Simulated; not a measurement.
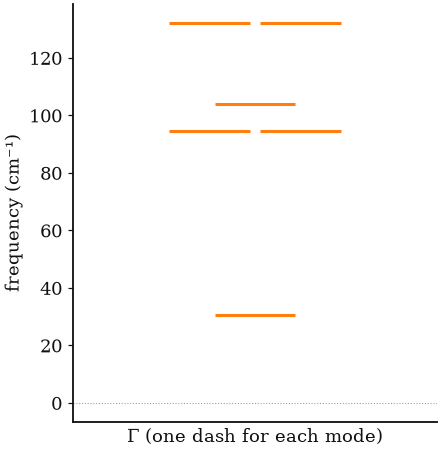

The figure shows the zone-centre optical phonon frequencies (the three acoustic modes are left out).

Calculation: harmonic phonon frequencies at the zone centre with atoms at rest in the given cell, without the long-range term of polar modes, the three translations left out, imaginary frequencies are negative; plane waves with PAW datasets, Γ-centred k mesh. Level: PBEsol, no spin polarisation.

Q: For which of these solids was it computed?
A. TaAl₃, I4/mmm (No. 139), 15.6 Å³/atom
B. NaHg₂, P6/mmm (No. 191), 23.3 Å³/atom
C. NbRu₃, Pm-3m (No. 221), 14.0 Å³/atom

A: B, NaHg₂: modes from 30.5 to 132.1 cm⁻¹. The others give: NbRu₃, modes from 154.2 to 223.5 cm⁻¹; TaAl₃, modes from 163.6 to 359.4 cm⁻¹.

For NaHg₂, limits of the calculation: metal sensitive to the k mesh.

For NbRu₃, limits of the calculation: metal sensitive to the k mesh.

For TaAl₃, limits of the calculation: metal sensitive to the k mesh.

Cost: 3 timed runs behind this (PBEsol phonon) took 5.1 to 7.4 min of wall time each, on one thread of Arm Neoverse V1. The hosts were shared, so the times are rough. The program was a development build.
